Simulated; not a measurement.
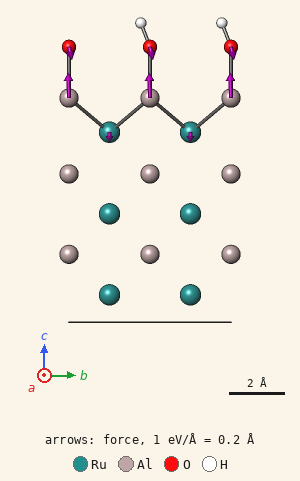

Starting geometry of a slab of composition Al3HRu3O (cut from the Pm-3m phase) with the computed forces as purple arrows. The picture is a ball-and-stick view of the 2 × 2 repeat of the cell, outlined in the plane, without the vacuum, seen along the a axis.

Case: OH put at a top Al site. The slab is the (1 0 0) face of AlRu with OH on it. 3 atoms are held fixed.

Theory: DFT PBEsol, scalar-relativistic, plane waves, PAW. Settings: plane-wave cutoff 420 eV; k-point mesh 10 × 10 × 1; occupations gaussian; smearing width 0.1 eV; no spin polarisation; dipole correction; atoms relaxed in a fixed cell; force threshold 0.03 eV/Å; at most 70 steps.

**Is this structure relaxed? If not, where do the atoms go?**

It isn't relaxed: the largest force vector, on an Al atom, is 4.69 eV/Å. The final displacements have little in common with the starting forces (cosine between the two patterns 0.18). The O atom moves most: 1.53 Å at 77° to the normal (−c side). By element the largest moves are O 1.53 Å, H 1.50 Å, Al 0.22 Å, Ru 0.05 Å. The cell doesn't change. Among the contacts that change: Al–O 3.520 → 1.982 Å, Al–Ru 2.451 → 2.607 Å, Al–O 1.880 → 1.983 Å, Al–Ru 2.603 → 2.562 Å. New near contacts form, among them: Al–O (3.52 → 1.98 Å). Bond angles that change, for instance: Al–O–H 155.6° → 111.1°, Ru–Al–O 120.8° → 87.3°, Ru–Al–O 120.8° → 88.1°. After 14 accepted moves (15 points after the start) the energy has fallen by 1.188 eV per cell of the calculation. Largest force component left free by the constraints: 4.7 eV/Å at the start, 0.017 eV/Å at the end. 1 step only repeated the SCF at the same geometry. Cost: 5.9 min on 2 threads of Arm Neoverse V2 (shared host), peak memory 0.72 GiB.

Limits of the set-up: the periodic images lie only 3.0 Å apart, so the values are limited by the cell's size.
